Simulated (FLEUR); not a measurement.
# Energy of TiClO along an even scaling of the cell

System: TiClO (Pmmn, 6 atoms in the cell).
Method: Kohn-Sham DFT of a periodic cell, PBEsol, all-electron, no spin polarisation (FLEUR MaX-R8.1 (later development tree)).

The 7 runs differ only in the geometry, by an even scaling of the cell at fixed fractional positions. The structure derives from an entry of the Crystallography Open Database.

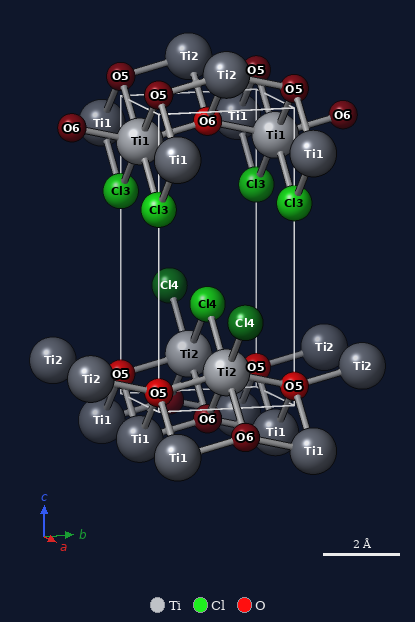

Figure 1. The structure of run 4 (ball-and-stick view of the cell of the calculation, seen slightly off an axis; neighbours outside the cell are drawn fainter; atoms are numbered from 1 in the order of the input). An atom can appear more than once, as a periodic image.

## Input of run 4
```
<?xml version="1.0" encoding="UTF-8" standalone="no"?>
<fleurInput fleurInputVersion="0.39">
   <comment>
      TiClO                                                                                               
   </comment>
   <calculationSetup>
      <cutoffs Kmax="5.21" Gmax="16.2" GmaxXC="16.2" numbands="0"/>
      <scfLoop itmax="60" minDistance="0.00001" maxIterBroyd="15" imix="Anderson" alpha="0.05" precondParam="0.0" spinf="2.0" sdNocoIR="T"/>
      <coreElectrons ctail="T" frcor="F" kcrel="0" coretail_lmax="0"/>
      <xcFunctional name="PBEs" relativisticCorrections="F"/>
      <magnetism jspins="1"/>
      <soc l_soc="F" theta="0.0" phi="0.0" spav="F"/>
      <expertModes spex="0" secvar="F"/>
      <geometryOptimization l_f="T" forcealpha="1.0" forcemix="BFGS" epsdisp="0.0005" epsforce="0.0002"/>
      <ldaU l_linMix="F" mixParam="0.05" spinf="1.0"/>
   </calculationSetup>
   <cell>
      <bzIntegration valenceElectrons="50.0" mode="hist" fermiSmearingEnergy="0.00183747">
         <kPointListSelection listName="default-1"/>
         <!-- k-points included here -->
         <xi:include xmlns:xi="http://www.w3.org/2001/XInclude" href="kpts.xml"> </xi:include>
      </bzIntegration>
      <!-- symmetry operations included here -->
      <xi:include xmlns:xi="http://www.w3.org/2001/XInclude" href="sym.xml"> </xi:include>
      <bulkLattice scale="1.0">
         <bravaisMatrix>
            <row-1>    6.3872743011479995     0.0000000000000000     0.0000000000000000</row-1>
            <row-2>    0.0000000000000000     7.1620620122339993     0.0000000000000000</row-2>
            <row-3>    0.0000000000000000     0.0000000000000000    15.1745007805379988</row-3>
         </bravaisMatrix>
      </bulkLattice>
   </cell>
   <atomSpecies>
      <species name="Titanium (Ti)" element="Ti" atomicNumber="22">
         <mtSphere radius="1.88" gridPoints="639" logIncrement="0.019"/>
         <atomicCutoffs lmax="8" lnonsphr="8"/>
         <electronConfig flipSpins="F">
            <coreConfig>(1s1/2) (2s1/2) (2p1/2) (2p3/2)</coreConfig>
            <valenceConfig>(3s1/2) (3p1/2) (3p3/2) (4s1/2) (3d3/2) (3d5/2)</valenceConfig>
            <stateOccupation state="(3d3/2)" spinUp="0.400000" spinDown="0.400000"/>
            <stateOccupation state="(3d5/2)" spinUp="0.600000" spinDown="0.600000"/>
         </electronConfig>
         <energyParameters s="4" p="4" d="3" f="4"/>
         <lo type="SCLO" l="0" n="3" eDeriv="0"/>
         <lo type="SCLO" l="1" n="3" eDeriv="0"/>
         <lo type="SCLO" l="1" n="3" eDeriv="1"/>
         <lo type="SCLO" l="2" n="3" eDeriv="2"/>
         <lo type="SCLO" l="3" n="4" eDeriv="2"/>
      </species>
      <species name="Chlorine (Cl)" element="Cl" atomicNumber="17">
         <mtSphere radius="2.06" gridPoints="705" logIncrement="0.017"/>
         <atomicCutoffs lmax="9" lnonsphr="9"/>
         <electronConfig flipSpins="F">
            <coreConfig>(1s1/2) (2s1/2) (2p1/2) (2p3/2)</coreConfig>
            <valenceConfig>(3s1/2) (3p1/2) (3p3/2)</valenceConfig>
            <stateOccupation state="(3p1/2)" spinUp="0.833333" spinDown="0.833333"/>
            <stateOccupation state="(3p3/2)" spinUp="1.666667" spinDown="1.666667"/>
         </electronConfig>
         <energyParameters s="3" p="3" d="3" f="4"/>
         <lo type="SCLO" l="0" n="3" eDeriv="2"/>
         <lo type="SCLO" l="1" n="3" eDeriv="2"/>
         <lo type="SCLO" l="2" n="3" eDeriv="2"/>
         <lo type="SCLO" l="3" n="4" eDeriv="2"/>
      </species>
      <species name="Oxygen (O)" element="O" atomicNumber="8">
         <mtSphere radius="1.43" gridPoints="489" logIncrement="0.022"/>
         <atomicCutoffs lmax="8" lnonsphr="8"/>
         <electronConfig flipSpins="F">
            <coreConfig>(1s1/2)</coreConfig>
            <valenceConfig>(2s1/2) (2p1/2) (2p3/2)</valenceConfig>
            <stateOccupation state="(2p1/2)" spinUp="0.666667" spinDown="0.666667"/>
            <stateOccupation state="(2p3/2)" spinUp="1.333333" spinDown="1.333333"/>
         </electronConfig>
         <energyParameters s="2" p="2" d="3" f="4"/>
         <lo type="SCLO" l="0" n="2" eDeriv="2"/>
         <lo type="SCLO" l="1" n="2" eDeriv="2"/>
         <lo type="SCLO" l="2" n="3" eDeriv="2"/>
      </species>
   </atomSpecies>
   <atomGroups>
      <atomGroup species="Titanium (Ti)">
         <relPos label="                   1">1.000/4.000 -1.000/4.000 -.1220000000</relPos>
         <relPos label="                   2">-1.000/4.000 1.000/4.000 .1220000000</relPos>
         <force calculate="T" relaxXYZ="TTT"/>
      </atomGroup>
      <atomGroup species="Chlorine (Cl)">
         <relPos label="                   3">-1.000/4.000 -1.000/4.000 -8.000/25.000</relPos>
         <relPos label="                   4">1.000/4.000 1.000/4.000 8.000/25.000</relPos>
         <force calculate="T" relaxXYZ="TTT"/>
      </atomGroup>
      <atomGroup species="Oxygen (O)">
         <relPos label="                   5">-1.000/4.000 -1.000/4.000 .0650000000</relPos>
         <relPos label="                   6">1.000/4.000 1.000/4.000 -.0650000000</relPos>
         <force calculate="T" relaxXYZ="TTT"/>
      </atomGroup>
   </atomGroups>
   <output dos="F" band="F" slice="F">
      <checks vchk="F" cdinf="F"/>
      <bandDOS minEnergy="-.5*Htr" maxEnergy="0.5*Htr" sigma="0.015" storeEVData="T"/>
      <vacuumDOS vacdos="F" integ="F" star="F" nstars="0" locx1="0.0" locy1="0.0" locx2="0.0" locy2="0.0" nstm="0" tworkf="0.0"/>
      <unfoldingBand unfoldBand="F" supercellX="1" supercellY="1" supercellZ="1"/>
      <plotting iplot="0" polar="F">
         <plot TwoD="T" vec1="  1.0  0.0  0.0" vec2="  0.0  1.0  0.0" vec3="  0.0  0.0  1.0" zero="  0.0  0.0  0.0" file="plot"/>
      </plotting>
      <chargeDensitySlicing numkpt="0" minEigenval="0.0" maxEigenval="0.0" nnne="0" pallst="F"/>
      <specialOutput eonly="F"/>
      <moessbauerParams electricFieldGradient="T" isomerShift="T" coreHyperfine="T" valenceHyperfine="T"/>
      <magneticCircularDichroism mcd="F" energyLo="-10.0" energyUp="0.0"/>
   </output>
  <!-- We include the file relax.xml here to enable relaxations (see documentation) -->
  <xi:include xmlns:xi="http://www.w3.org/2001/XInclude" href="relax.xml"> <xi:fallback/> </xi:include>
</fleurInput>
```

Command:
```bash
inpgen -f crystal.txt -profile fastHighL; mpirun -n 4 fleur_MPI -pe_per_kpt 1
```

Run 3 has the same physical settings and fractional positions; its lattice vectors (Å) are:
```
   3.357315    0.000000    0.000000
   0.000000    3.764563    0.000000
   0.000000    0.000000    7.976106
```

## Results, with one run withheld

| run | volume per atom (Å³) | free energy per atom, from the lowest run given (meV) |
| --- | --- | --- |
| 1 | 16.116 | 10.79 |
| 2 | 16.459 | 1.78 |
| 3 | 16.801 | ? |
| 4 | 17.144 | 0.00 |
| 5 | 17.487 | 6.14 |
| 6 | 17.830 | 16.37 |
| 7 | 18.173 | 30.21 |

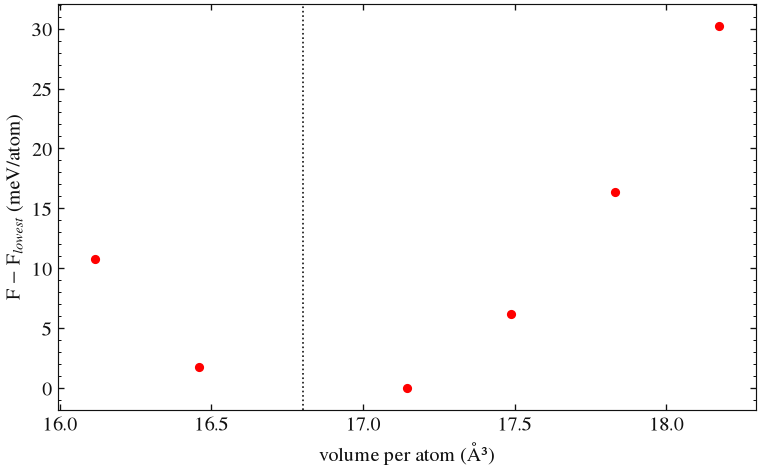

Figure 2. Free energy per atom of the runs given; the dotted line marks run 3.

Fit the runs given and predict run 3.

A cubic polynomial in V^(−2/3) (the Birch–Murnaghan form), fitted to the 6 runs given, misses them by at most 0.01 meV per atom. With x = V^(−2/3) − 0.15022 Å⁻², it reads F = 0.38409 − 2189.6 x + 5.7758e+05 x² + 5.9962e+05 x³ (meV per atom). At run 3 it gives −1.62 meV per atom, and the run itself gives −1.60. The fit has its minimum at 16.856 Å³ per atom, where V d²F/dV² gives 114 GPa. Cell shape and fractional positions are held, so this is the stiffness under even scaling; the relaxed bulk modulus wasn't computed and can be far lower in a crystal of layers, chains or molecules like this one.

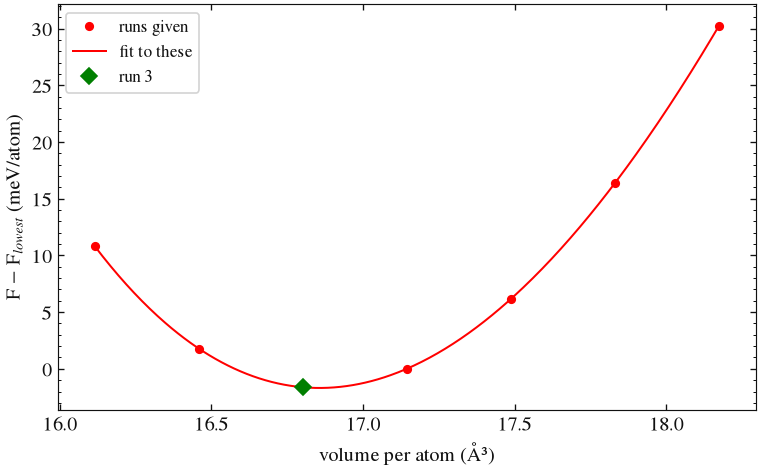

Figure 3. The fit and the withheld run.

## Output (run 3)
```
Welcome to FLEUR        (www.flapw.de)
      MaX-Release 8.1          (www.max-centre.eu)

 ========== k-point set info ==========
 Selected k-point list: default-1
 k-point list type: mesh
 8 x 7 x 4
 Number of k points: 60

 ------------Calculation Setup---------------------------
 Number of MPI-tasks      :            4
 Number of PE/node        :            4
 Number of OMP-threads    :            1
 Using exactly            1  PE per kpt
 k-points in parallel     :            4
 pe's per k-point         :            1
 Using exactly            1  PE per kpt
 Using exactly            1  PE per kpt
 No of k-point loops      :           15
 Using exactly            1  PE per kpt
 Eigenvalue solver        :       lapack
 Number of basis functions:         1856
 Approximate size of matrices (H+S) per k-point:         0.051 GB
 --------------------------------------------------------

 Iteration:     1   Distance:      18.34836400 me/bohr^3

 Iteration:     2   Distance:      15.34078044 me/bohr^3

 Iteration:     3   Distance:       6.57664068 me/bohr^3

 Iteration:     4   Distance:       7.17836568 me/bohr^3

 Iteration:     5   Distance:       2.01429360 me/bohr^3

 Iteration:     6   Distance:       1.79622485 me/bohr^3

 Iteration:     7   Distance:       1.10518391 me/bohr^3

 Iteration:     8   Distance:       0.31917021 me/bohr^3

 Iteration:     9   Distance:       0.23101000 me/bohr^3

 Iteration:    10   Distance:       0.07018170 me/bohr^3

 Iteration:    11   Distance:       0.05351001 me/bohr^3

 Iteration:    12   Distance:       0.00927646 me/bohr^3

 Iteration:    13   Distance:       0.00841297 me/bohr^3

 Iteration:    14   Distance:       0.00151293 me/bohr^3

 Iteration:    15   Distance:       0.00171493 me/bohr^3

 Iteration:    16   Distance:       0.00139207 me/bohr^3

 Iteration:    17   Distance:       0.00050569 me/bohr^3

 Iteration:    18   Distance:       0.00014946 me/bohr^3

 Iteration:    19   Distance:       0.00005683 me/bohr^3

 Iteration:    20   Distance:       0.00002057 me/bohr^3

 Iteration:    21   Distance:       0.00001835 me/bohr^3

 Iteration:    22   Distance:       0.00000584 me/bohr^3

 ********************************************************************
 Run finished successfully
 Stop message:
   all done
 ********************************************************************
```

Wall-clock times with 6 atoms in the input, where recorded: PBEsol equation of state (5 runs), 12 to 13 min each; PBEsol single point, 15 min. They ran on 4 MPI ranks of Arm Neoverse V1 or Arm Neoverse V2. The times give a sense of scale, and aren't a controlled comparison. The hosts were shared, so the times are rough.
